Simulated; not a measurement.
## C: a changed input and its effect

System: C (P2₁, 8 atoms in the cell).
Method of the first run: DFT LDA, scalar-relativistic, plane waves, PAW, PAW set soft_1, no spin polarisation.

The structure derives from an entry of the Crystallography Open Database. Text and figures count atoms from 1; the logs count them from 0 in places.

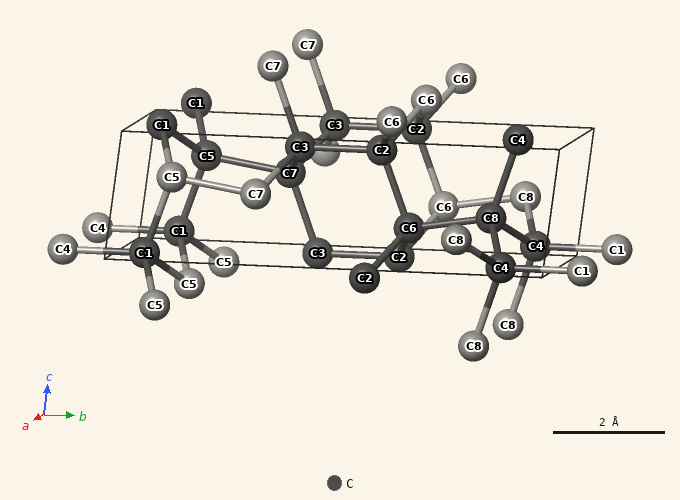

Fig. 1: The input geometry (ball-and-stick view of the cell of the calculation, set on other vectors, seen slightly off an axis; neighbours outside the cell are drawn fainter; atoms are numbered from 1 in the order of the input). An atom can appear more than once, as a periodic image.

### Input, the first run
```yaml
crystal:
  lattice:
    - [2.4896249417, 0.0, 0.0]
    - [-1.2448124708, 2.1560784454, 0.0]
    - [0.0, 0.0, 8.2142660865]
  atoms:
    - { symbol: C, position: [-0.0722269157, -0.0528737719, 0.0929365318] }
    - { symbol: C, position: [0.0722269157, 0.0528737719, 0.5929365318] }
    - { symbol: C, position: [0.0722269157, 0.0528737719, 0.4070634682] }
    - { symbol: C, position: [-0.0722269157, -0.0528737719, 0.9070634682] }
    - { symbol: C, position: [0.2734910641, 0.6228590851, 0.155544364] }
    - { symbol: C, position: [0.7265089359, 0.3771409149, 0.655544364] }
    - { symbol: C, position: [0.3931756026, 0.7104742482, 0.344455636] }
    - { symbol: C, position: [0.6068243974, 0.2895257518, 0.844455636] }
basis:
  ecutwfc: 520.0
kpoints:
  mp_grid: { grid: [12, 12, 4] }
hamiltonian:
  xc: lda
  pseudopotentials: { kind: paw, paw: { folder: soft_1 } }
scf:
  occupations: { method: gaussian, width: 0.05 }
output:
  forces: true
  stress: true
  eigenvalues: true
```

Command:
```bash
dft run input.yaml --threads 2 --pin off --max-ram 4096MiB --backend cpu --events-out ev --progress --plain --runs-dir out
```

Hardware: 2 threads of Arm Neoverse N1, 98 GiB of memory available, shared host.

### Output, shortened to warnings, some set-up lines, iterations and results (the first run)
```
Warning: [file] the record states the generating functional pbe (its physics header spells it `PBE`), which answers neither for hamiltonian.xc's functional nor for the lda family's — results may be inconsistent (PPs are generated against a specific XC)
Basis set: ecut = 520 eV, 1195 PW (Γ)
Symmetry: 2 space group operations
k-points: 222 of 576 (time reversal used)
Initial density: superposition of atomic densities (chi_scale 0.1, normalization cell)
[...]
SCF iter   1: F=—  HF=-1946.168124 eV  |F-HF|=—  |Δ(HF+E_count)|=         —  Δρ=1.46e-1  dr2=6.64e0  ethr=3.10e-3  ⟨swp⟩=6.0  Hψ=25048  notcnv=0  defer=6
SCF iter   2: F=—  HF=-1943.657148 eV  |F-HF|=—  |Δ(HF+E_count)|=    2.51e0  Δρ=5.74e-2  dr2=9.39e-1  ethr=3.10e-3  ⟨swp⟩=2.9  Hψ=13025  notcnv=0  defer=510
SCF iter   3: F=—  HF=-1943.304498 eV  |F-HF|=—  |Δ(HF+E_count)|=   3.53e-1  Δρ=4.91e-3  dr2=3.54e-3  ethr=2.93e-3  ⟨swp⟩=2.0  Hψ=9360  notcnv=0  defer=510
SCF iter   4: F=—  HF=-1943.305224 eV  |F-HF|=—  |Δ(HF+E_count)|=   7.25e-4  Δρ=8.22e-4  dr2=6.84e-4  ethr=1.11e-5  ⟨swp⟩=2.1  Hψ=8543  notcnv=0  defer=288
SCF iter   5: F=—  HF=-1943.305025 eV  |F-HF|=—  |Δ(HF+E_count)|=   1.98e-4  Δρ=1.30e-4  dr2=3.18e-6  ethr=2.14e-6  ⟨swp⟩=2.0  Hψ=7056  notcnv=0  defer=288
SCF iter   6: F=—  HF=-1943.305029 eV  |F-HF|=—  |Δ(HF+E_count)|=   3.20e-6  Δρ=4.24e-5  dr2=1.76e-7  ethr=3.13e-10  ⟨swp⟩=11.8  Hψ=29064  notcnv=0
SCF iter   7: F=-1943.305029 eV  HF=-1943.305029 eV  |F-HF|=6.96e-9  |Δ(HF+E_count)|=   8.39e-8  Δρ=5.75e-6  dr2=1.02e-8  ethr=3.13e-10  ⟨swp⟩=4.0  Hψ=14808  notcnv=0
SCF 1 converged in 7 iterations: F = -1943.305029 eV  dr2 = 1.02e-8
SCF converged after 7 iterations
Free energy (F): -1943.305029 eV
Harris-Foulkes:  -1943.305029 eV  (|F-HF|=6.96e-9)
Internal energy: -1943.305029 eV  (E = F + TS)
E sigma→0 (E₀):  -1943.305029 eV
Fermi energy:    15.995541 eV
--- Per-component energies (eV) ---
  E_band       = 145.715877
  E_kinetic    = 725.245226
  E_local      = -438.231138  (includes V_loc(G=0)·N_el)
  E_nonlocal   = 192.610161
  E_hartree    = 103.144883
  E_xc         = -380.530583
  E_vxc        = -471.304786  (∫ρ·V_xc dr)
  E_paw        = -740.501909  (= ΣΔE_a)
  E_vpaw       = -68.893278  (= ΣTr[D̂ρ^β])
  E_aug_tail   = 0.000006  (compensation charges beyond the density's cutoff)
  E_ewald      = -1405.544334
  E_core_change = 0.502660  (= ΣΔE_core)
  E_smearing   = -0.000000  (= −TS)
  E_closure    = -0.000000  (closes the sum)
  Σ components = -1943.305029   (vs F -1943.305029, Δ=0.00e0)
--- Forces (eV/Å), atoms counted from 1 ---
  atom   1  C      0.86362099     0.78803758     0.00809793
  atom   2  C     -0.86362099    -0.78803758     0.00809793
  atom   3  C     -0.71127928    -0.78705497    -0.01358693
  atom   4  C      0.71127928     0.78705497    -0.01358693
  atom   5  C      0.54254100     0.64785925     0.04886721
  atom   6  C     -0.54254100    -0.64785925     0.04886721
  atom   7  C     -0.75278892    -0.64808367    -0.04337871
  atom   8  C      0.75278892     0.64808367    -0.04337871
  max |Σ_I F_I| component: 9.90e-7 eV/Å
--- Stress (GPa, compression-positive) ---
       -0.346317      -1.744209       0.000000
       -1.744209      -0.288232       0.000000
        0.000000       0.000000       1.231983
  P = ⅓ Tr σ = 0.1991 GPa (1.991 kbar)
```

For the second run the input was changed thus:
```diff
-  mp_grid: { grid: [12, 12, 4] }
+  mp_grid: { grid: [6, 6, 2] }
+  mixing: { preconditioner: kerker }
```

What does this change do to the results?

The free energy of the second run is 2.4 meV per atom higher, which comes mainly from the change of mesh; a solver setting shouldn't move a converged energy. The gap on the mesh goes from 4.47 to 4.57 eV. The SCF takes 8 iterations against 7. The irreducible k-points go from 222 to 40. On the same kind of shared host the second run took about 0.17 times as long.

### Output, shortened to warnings, some set-up lines, iterations and results (the second run)
```
Warning: [file] the record states the generating functional pbe (its physics header spells it `PBE`), which answers neither for hamiltonian.xc's functional nor for the lda family's — results may be inconsistent (PPs are generated against a specific XC)
Basis set: ecut = 520 eV, 1195 PW (Γ)
Symmetry: 2 space group operations
k-points: 40 of 72
Initial density: superposition of atomic densities (chi_scale 0.1, normalization cell)
[...]
SCF iter   1: F=—  HF=-1946.154703 eV  |F-HF|=—  |Δ(HF+E_count)|=         —  Δρ=1.46e-1  dr2=6.65e0  ethr=3.10e-3  ⟨swp⟩=5.8  Hψ=4504  notcnv=0  defer=2
SCF iter   2: F=—  HF=-1944.365927 eV  |F-HF|=—  |Δ(HF+E_count)|=    1.79e0  Δρ=8.55e-2  dr2=2.43e0  ethr=3.10e-3  ⟨swp⟩=2.2  Hψ=2149  notcnv=0  defer=89
SCF iter   3: F=—  HF=-1943.278874 eV  |F-HF|=—  |Δ(HF+E_count)|=    1.09e0  Δρ=8.77e-3  dr2=1.57e-2  ethr=3.10e-3  ⟨swp⟩=2.9  Hψ=1897  notcnv=0  defer=49
SCF iter   4: F=—  HF=-1943.285982 eV  |F-HF|=—  |Δ(HF+E_count)|=   7.11e-3  Δρ=1.36e-3  dr2=5.98e-4  ethr=4.92e-5  ⟨swp⟩=1.5  Hψ=1059  notcnv=0  defer=50
SCF iter   5: F=—  HF=-1943.286038 eV  |F-HF|=—  |Δ(HF+E_count)|=   5.59e-5  Δρ=3.44e-4  dr2=3.89e-5  ethr=1.87e-6  ⟨swp⟩=2.0  Hψ=1422  notcnv=0  defer=50
SCF iter   6: F=—  HF=-1943.286042 eV  |F-HF|=—  |Δ(HF+E_count)|=   3.54e-6  Δρ=8.69e-5  dr2=2.20e-6  ethr=1.22e-7  ⟨swp⟩=2.5  Hψ=1486  notcnv=0  defer=50
SCF iter   7: F=—  HF=-1943.286042 eV  |F-HF|=—  |Δ(HF+E_count)|=   1.95e-7  Δρ=1.64e-5  dr2=1.09e-7  ethr=6.86e-9  ⟨swp⟩=2.1  Hψ=1451  notcnv=0  defer=50
SCF iter   8: F=-1943.286042 eV  HF=-1943.286042 eV  |F-HF|=4.97e-9  |Δ(HF+E_count)|=   9.35e-9  Δρ=3.27e-6  dr2=6.72e-9  ethr=3.13e-10  ⟨swp⟩=10.6  Hψ=3945  notcnv=0
SCF 1 converged in 8 iterations: F = -1943.286042 eV  dr2 = 6.72e-9
SCF converged after 8 iterations
Free energy (F): -1943.286042 eV
Harris-Foulkes:  -1943.286042 eV  (|F-HF|=4.97e-9)
Internal energy: -1943.286042 eV  (E = F + TS)
E sigma→0 (E₀):  -1943.286042 eV
Fermi energy:    16.045166 eV
--- Per-component energies (eV) ---
  E_band       = 145.774998
  E_kinetic    = 725.365863
  E_local      = -438.329713  (includes V_loc(G=0)·N_el)
  E_nonlocal   = 192.576059
  E_hartree    = 103.186106
  E_xc         = -380.524567
  E_vxc        = -471.297601  (∫ρ·V_xc dr)
  E_paw        = -740.518123  (= ΣΔE_a)
  E_vpaw       = -68.911990  (= ΣTr[D̂ρ^β])
  E_aug_tail   = 0.000006  (compensation charges beyond the density's cutoff)
  E_ewald      = -1405.544334
  E_core_change = 0.502660  (= ΣΔE_core)
  E_smearing   = -0.000000  (= −TS)
  E_closure    = 0.000000  (closes the sum)
  Σ components = -1943.286042   (vs F -1943.286042, Δ=0.00e0)
--- Forces (eV/Å), atoms counted from 1 ---
  atom   1  C      0.86489670     0.78875401     0.01375377
  atom   2  C     -0.86489670    -0.78875401     0.01375377
  atom   3  C     -0.71138983    -0.78772351    -0.01902142
  atom   4  C      0.71138983     0.78772351    -0.01902142
  atom   5  C      0.53736562     0.64306769     0.04290450
  atom   6  C     -0.53736562    -0.64306769     0.04290450
  atom   7  C     -0.74840112    -0.64331868    -0.03764169
  atom   8  C      0.74840112     0.64331868    -0.03764169
  max |Σ_I F_I| component: 9.70e-6 eV/Å
--- Stress (GPa, compression-positive) ---
       -0.173133      -1.745914       0.000000
       -1.745914      -0.113137       0.000000
        0.000000       0.000000       0.988620
  P = ⅓ Tr σ = 0.2341 GPa (2.341 kbar)
```

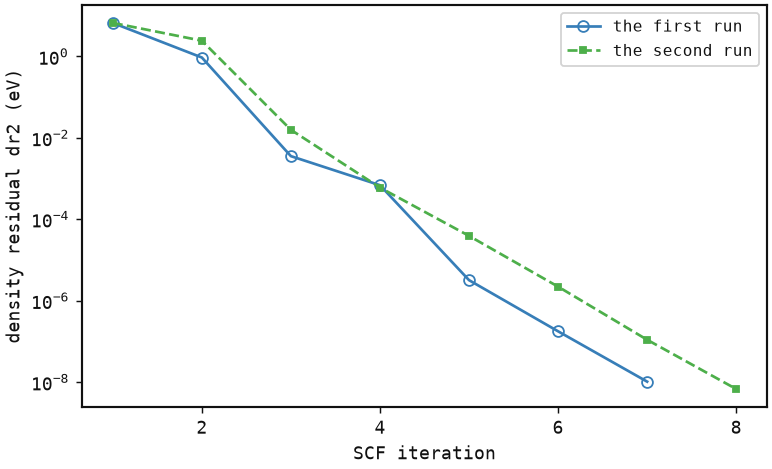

Fig. 2: Convergence of the two runs: density residual dr2 against the SCF iteration. The first run takes 7 iterations in all, and the second run takes 8.

### The two runs side by side

| quantity | the first run | the second run |
| --- | --- | --- |
| outcome | converged | converged |
| free energy per atom (eV) | −242.9131 | −242.9108 |
| gap on the mesh (eV) | 4.47 | 4.57 |
| pressure (GPa) | 0.20 | 0.23 |
| largest force (eV/Å) | 1.169 | 1.171 |
| SCF iterations | 7 | 8 |
| irreducible k-points | 222 | 40 |
| plane waves at Γ | 1195 | 1195 |
| wall time (shared host) | 31 s | 5.2 s |

For both runs: Warnings: the PAW datasets were made with another functional. For the second run: These settings are looser than, or depart from, a standard set-up, so the numbers are not reference values for this system. The mesh needn't hold the band edges, so the true gap of this method can differ.
